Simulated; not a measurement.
The calculation's input:

```
crystal:
  lattice:
    - [-3.1212739069, 0.0, 0.0]
    - [0.0, -3.1212739069, 0.0]
    - [1.3005307945, 1.3005307945, 12.6331196183]
  atoms:
    - { symbol: Al, position: [0.8358584751, 0.8358584751, 0.6060203403] }
    - { symbol: Al, position: [0.1969695862, 0.1969695862, 0.272687007] }
    - { symbol: Al, position: [0.474747364, 0.474747364, 0.9393536737] }
    - { symbol: Al, position: [0.7474804137, 0.7474804138, 0.393912993] }
    - { symbol: Al, position: [0.1085915249, 0.1085915249, 0.0605796597] }
    - { symbol: Al, position: [0.3863693026, 0.3863693026, 0.7272463263] }
    - { symbol: Ru, position: [0.6527805556, 0.6527805556, 0.1666333333] }
    - { symbol: Ru, position: [-0.0694416667, -0.0694416667, 0.8333] }
    - { symbol: Ru, position: [0.2916694444, 0.2916694444, 0.4999666667] }
basis:
  ecutwfc: 420
kpoints:
  mp_grid: { grid: [12, 12, 3] }
hamiltonian:
  xc: pbesol
  pseudopotentials: { kind: paw, paw: { folder: soft_1 } }
scf:
  occupations: { method: gaussian, width: 0.15 }
output:
  forces: true
  stress: true
  eigenvalues: true
  write_density: true
  write_potential: true
  elf: true
  volumetric_format: npy
```

Command:

```sh
dft run input.yaml --threads 4 --pin off --max-ram 8192MiB --backend cpu --events-out ev --progress --plain --runs-dir out
```

Below, planes, directions and counts refer to the conventional cell (a = 4.41 Å, b = 4.41 Å, c = 12.77 Å, α = 90.00°, β = 98.28°, γ = 90.00°).

Space group C2/m; a point of a scan over the structure, not its minimum; a cell that goes back to a database of computed crystals (as listed there, or changed since), not necessarily the ambient phase; not relaxed (largest force 1.6 eV/Å); computed without spin polarisation; PAW files of the earlier set (soft_1).

Theory: DFT PBEsol, scalar-relativistic, plane waves, PAW.

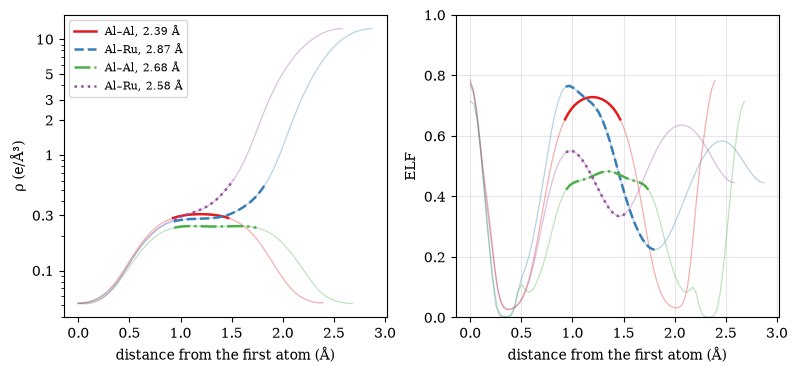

Al2Ru. Valence electron density and ELF along straight lines between neighbouring atoms. Thin, pale parts lie inside the atomic spheres.

Core electrons are frozen (PAW), and the valence fields are smoothed inside the atomic spheres.

### Compare the contacts.

Al–Al (2.39 Å): ρ is about 0.31 e/Å³ halfway; the ELF peaks at about 0.75 between the atoms.
Al–Ru (2.87 Å): ρ is about 0.3 e/Å³ halfway; the ELF is about 0.50 at the midpoint.
Al–Al (2.68 Å): ρ at the midpoint is about 0.24 e/Å³; the ELF is about 0.50 at the midpoint.
Al–Ru (2.58 Å): ρ is about 0.37 e/Å³ halfway; the ELF is about 0.40 at the midpoint.

Timing: the PBEsol single point behind this (9 atoms in its input) took 10 s (wall time) on 4 threads of Arm Neoverse V2, with a peak memory of 0.73 GiB. The host was shared with other jobs. The program was a development build.
